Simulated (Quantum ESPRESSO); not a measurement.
## Energy of NiO2 along an even scaling of the cell

System: NiO2 (6 atoms in the cell).
Method: Kohn-Sham DFT of a periodic cell, PBE, SSSP 1.3 efficiency PBE, spin-polarised (Quantum ESPRESSO 7.5).

The 7 runs differ only in the geometry, by an even scaling of the cell at fixed fractional positions. The structure derives from a Materials Project entry.

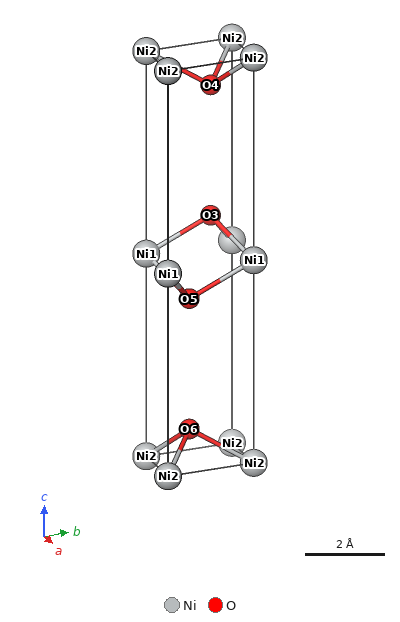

Figure 1. The structure of run 4 (ball-and-stick view of the cell of the calculation, seen slightly off an axis; atoms are numbered from 1 in the order of the input).

**Input of run 4**
```
&CONTROL
  calculation = 'scf'
  prefix = 'pwscf'
  outdir = './tmp'
  pseudo_dir = './pseudo'
  tprnfor = .true.
  tstress = .true.
  disk_io = 'nowf'
/
&SYSTEM
  ibrav = 0
  nat = 6
  ntyp = 2
  ecutwfc = 55
  ecutrho = 440
  nbnd = 43
  occupations = 'smearing'
  smearing = 'fd'
  degauss = 0.00367493
  nspin = 2
  starting_magnetization(1) = 0.0556
  starting_magnetization(2) = 0
/
&ELECTRONS
  conv_thr = 1.2d-09
  electron_maxstep = 120
  mixing_beta = 0.3
/
ATOMIC_SPECIES
Ni    58.6934 ni_pbe_v1.4.uspp.F.UPF
O     15.9990 O.pbe-n-kjpaw_psl.0.1.UPF
CELL_PARAMETERS angstrom
   2.9121517351    0.0000000000    0.0000000000
  -1.4560758676    2.5219973823    0.0000000000
   0.0000000000    0.0000000000   10.5552700000
ATOMIC_POSITIONS crystal
Ni     0.0000000000    0.0000000000    0.5000000000
Ni     0.0000000000    0.0000000000    0.0000000000
O      0.3333333333    0.6666666667    0.5890790000
O      0.3333333333    0.6666666667    0.9109210000
O      0.6666666667    0.3333333333    0.4109210000
O      0.6666666667    0.3333333333    0.0890790000
K_POINTS automatic
10 10 3 0 0 0
```

Command:
```bash
OMP_NUM_THREADS=1 mpirun -n 2 pw.x -nk 2 -in pw.in > pw.out
```

Run 6 differs from it as follows:
```diff
-   2.9121517351    0.0000000000    0.0000000000
-  -1.4560758676    2.5219973823    0.0000000000
-   0.0000000000    0.0000000000   10.5552700000
+   2.9504739158    0.0000000000    0.0000000000
+  -1.4752369579    2.5551853643    0.0000000000
+   0.0000000000    0.0000000000   10.6941710604
```

**Results, with one run withheld**

| run | volume per atom (Å³) | free energy per atom, from the lowest run given (meV) | pressure (GPa) | gap on the mesh (eV) |
| --- | --- | --- | --- | --- |
| 1 | 12.145 | 0.00 | −1.41 | 1.05 |
| 2 | 12.404 | 4.41 | −4.53 | 1.03 |
| 3 | 12.662 | 13.59 | −7.28 | 1.01 |
| 4 | 12.920 | 27.02 | −9.72 | 0.99 |
| 5 | 13.179 | 44.11 | −11.88 | 0.97 |
| 6 | 13.437 | ? | ? | ? |
| 7 | 13.696 | 87.85 | −15.45 | 0.93 |

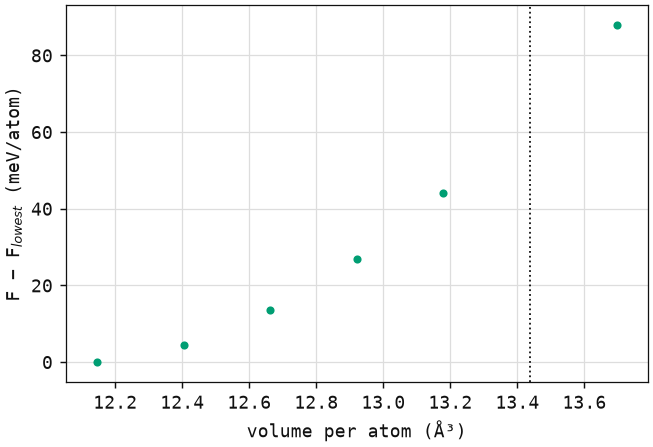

Figure 2. Free energy per atom of the runs given; the dotted line marks run 6.

Estimate the energy of run 6 from the others.

A cubic polynomial in V^(−2/3) (the Birch–Murnaghan form), fitted to the 6 runs given, misses them by at most 0.04 meV per atom. With x = V^(−2/3) − 0.18258 Å⁻², it reads F = 21.221 − 5636.6 x + 3.6262e+05 x² + 8.3122e+05 x³ (meV per atom). At run 6 it gives 64.51 meV per atom, and the run itself gives 64.53. The slope of the fit gives a pressure −dF/dV of −13.58 GPa there, and the run prints −13.79 GPa. The two needn't agree exactly: the fit is approximate, and the printed stress carries an error of its own. The fit has no minimum inside this range. The gap on the mesh goes, without turning, from 1.05 eV in run 1 to 0.93 eV in run 7; run 6 has 0.95 eV. These are gaps of this functional on this mesh, which can miss the band edges; they aren't the measured gap.

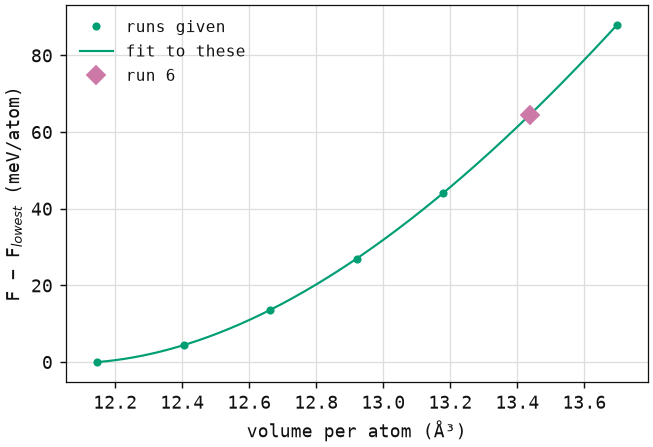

Figure 3. The fit and the withheld run.

**Some lines of the output (run 6)**
```
[...]
     total energy              =    -852.93245702 Ry
     total energy              =    -852.92892487 Ry
     total energy              =    -852.93121751 Ry
     total energy              =    -852.93136980 Ry
     total energy              =    -852.93139948 Ry
     total energy              =    -852.93140006 Ry
     total energy              =    -852.93140025 Ry
     total energy              =    -852.93140030 Ry
     total energy              =    -852.93140033 Ry
     the Fermi energy is     4.1875 ev
!    total energy              =    -852.93140035 Ry
     The total energy is F=E-TS. E is the sum of the following terms:
     Computing stress (Cartesian axis) and pressure
          total   stress  (Ry/bohr**3)                   (kbar)     P=     -137.90
```

Notes: Semilocal DFT without U tends to delocalise the d electrons of such compounds and to underestimate the gap.

Timing: 7 timed runs behind this (PBE single point; inputs of 6 atoms) needed 2.1 to 4.2 min of wall time each (median 3.2 min), on 2 MPI ranks of Intel Xeon Platinum 8375C (Ice Lake). The hosts were shared with other jobs, which can slow a run.
